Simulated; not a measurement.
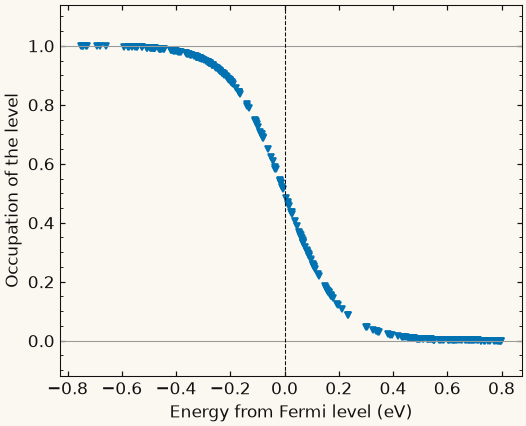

Occupations of the one-electron levels of the k mesh against their energy, from a run on CoO, space group R3m, 4 atoms in the cell, with the program.

Q: Name the smearing function and its width.

A: Fermi-Dirac smearing with a width of 0.1 eV. The occupations stay between 0 and 1 and have long exponential tails; the slope at the Fermi level is 1/(4 × width).

The run behind this (4 atoms in its input) took 28 s on one thread of Intel Xeon Platinum 8581C (Emerald Rapids). The host was shared, and the program was a development build.
